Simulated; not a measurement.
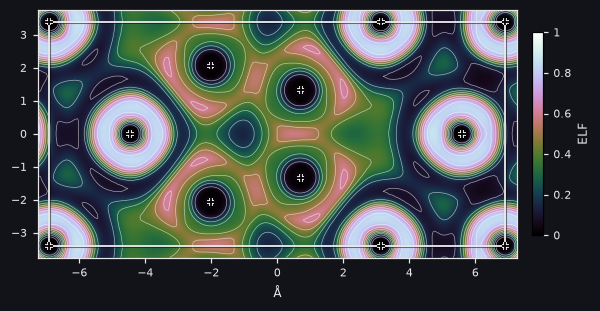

The electron localisation function on a plane through atoms (crosses mark nuclei in the plane).

Level of theory: DFT PBE, scalar-relativistic, plane waves, PAW.

Candidates:
A. LaGe, a = 4.59 Å, b = 13.82 Å, c = 6.80 Å, α = 90.00°, β = 90.00°, γ = 90.00°. Space group Cmcm.
B. TaC, a = 4.48 Å, b = 4.48 Å, c = 4.48 Å, α = 90.00°, β = 90.00°, γ = 90.00°. Space group Fm-3m; computed without spin polarisation.
C. BaAu₂ (slab), a = 4.88 Å, b = 4.23 Å, c = 26.27 Å, α = 90.00°, β = 90.00°, γ = 90.00°. Built by placing these elements on a known structure type.

**Which candidate gave the map?**

Candidate A: LaGe on the (100) plane of the conventional cell, which holds La and Ge. Ge–Ge (2.66 Å): the ELF reaches about 0.60 near the midpoint. La–Ge (3.19 Å): the ELF peaks at about 0.55 in the valence shell of Ge, 1.2 Å from its nucleus, and drops to about 0.15 between the two atoms (no shared electron pair shows on this line).

Wall-clock times: PBE single point (2 runs, 2 to 9 atoms), 6.1 s to 3.2 min each on 2 to 4 threads of Arm Neoverse V1; PBE cell relaxation (8 atoms), 1.9 min on 4 threads of Arm Neoverse V2. The times give a sense of scale, and aren't a controlled comparison. The hosts were shared, so the times are rough. The program was a development build.
